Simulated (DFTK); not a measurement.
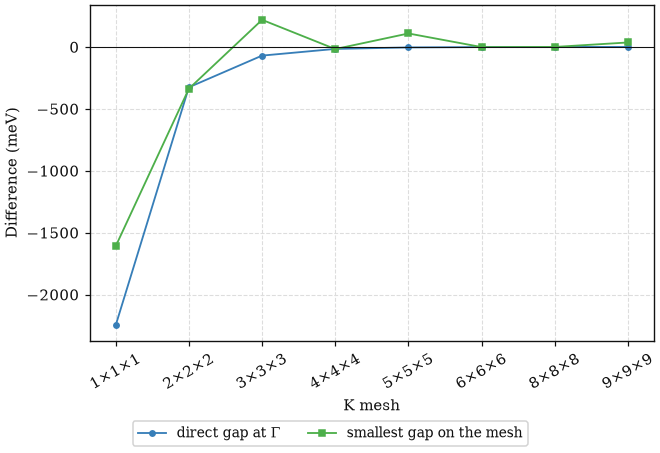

Gaps of cubic perovskite-type KTaO₃, space group Pm-3m, 5 atoms in the cell (cubic a = 3.988 Å) as the k mesh is raised, all else fixed. The plot shows differences from the last run, and for the smallest gap from the finest mesh that holds both band edges. Method: PBEsol, dojo.nc.sr.pbesol.v0_4_1.standard.upf (PBEsol), no spin polarisation, no spin-orbit coupling, 1143 eV cutoff, Fermi-Dirac smearing of 0.15 eV (DFTK 0.8.2).

> How well are these gaps converged with the k mesh?

The direct gap at Γ starts −2249 meV from the last run and stays within 10 meV of it from 5×5×5 on. The smallest gap needs the band edges (R and Γ) on the mesh. The meshes that have them give 1.810 eV (2×2×2), 2.130 eV (4×4×4), 2.146 eV (6×6×6) and 2.148 eV (8×8×8), the last being the best value; the others give 0.537 eV (1×1×1), 2.367 eV (3×3×3), 2.256 eV (5×5×5) and 2.184 eV (9×9×9).

| k mesh | direct gap at Γ (eV) | smallest gap on the mesh (eV) |
| --- | --- | --- |
| 1×1×1 | 0.537 | 0.537 |
| 2×2×2 | 2.460 | 1.810 |
| 3×3×3 | 2.716 | 2.367 |
| 4×4×4 | 2.770 | 2.130 |
| 5×5×5 | 2.782 | 2.256 |
| 6×6×6 | 2.785 | 2.146 |
| 8×8×8 | 2.786 | 2.148 |
| 9×9×9 | 2.786 | 2.184 |

Spin-orbit coupling is left out, which matters for Ta. LDA, GGA and most meta-GGA functionals understate gaps.

Cost: 8 timed runs behind this took 17 s to 3 min of wall time each (median 63 s), on one thread of Intel Xeon Platinum 8488C (Sapphire Rapids). Launch command: `julia --threads=1 run.jl`. The hosts were shared with other jobs, which can slow a run.
